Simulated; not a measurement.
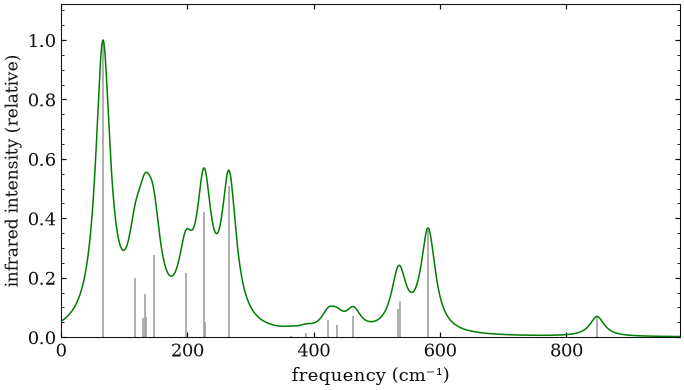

The plot gives the computed infrared spectrum of the zone-centre phonons for LaTiNO₂, space group I2_12_12_1 (No. 24). Lines are broadened by Lorentzians of 28 cm⁻¹ full width; the spectrum is scaled to its strongest line. These are zero-field (TO) frequencies; inactive modes don't show.

Structure:
```cif
data_structure
_symmetry_space_group_name_H-M 'P 1'
_symmetry_Int_Tables_number 1
_cell_length_a 5.5245
_cell_length_b 5.5245
_cell_length_c 5.5245
_cell_angle_alpha 119.380
_cell_angle_beta 119.069
_cell_angle_gamma 91.348
_cell_volume 120.58
loop_
_atom_site_label
_atom_site_type_symbol
_atom_site_fract_x
_atom_site_fract_y
_atom_site_fract_z
_atom_site_occupancy
La1 La 0.99225 0.75000 0.74225 1
La2 La 0.50775 0.25000 0.75775 1
Ti1 Ti 0.25000 0.51882 0.26882 1
Ti2 Ti 0.75000 0.98118 0.23118 1
N1 N 0.96366 0.71366 0.25000 1
N2 N 0.53634 0.78634 0.75000 1
O1 O 0.42432 0.75000 0.17432 1
O2 O 0.07568 0.25000 0.32568 1
O3 O 0.95364 0.20364 0.75000 1
O4 O 0.54636 0.29636 0.25000 1
```

Calculation: perturbation theory at the zone centre of a relaxed insulator, optical modes (intensities summed over a level), dielectric tensors and Born charges, a negative frequency is imaginary, spin-unpolarised plane waves. Level: PBEsol.

- periodic directions: 3
- potentials: PAW
- wave cutoff: 420 eV
- k mesh: 6×6×6

Which are the strongest infrared lines?

Answer. The strongest infrared line is at 66.2 cm⁻¹, followed by 265.9 (51 % of it), 226.3 (42 % of it) and 581.1 (36 % of it).

Timing: the PBEsol phonon run behind this took 15 min on 2 threads of AMD EPYC 7R13 (Zen 3), with a peak memory of 4.2 GiB. Launch command: `dft run input.yaml --threads 2 --pin off --max-ram 20275MiB --backend cpu --events-out ev --progress --plain --runs-dir out`. The host was shared with other jobs. The program was a development build.
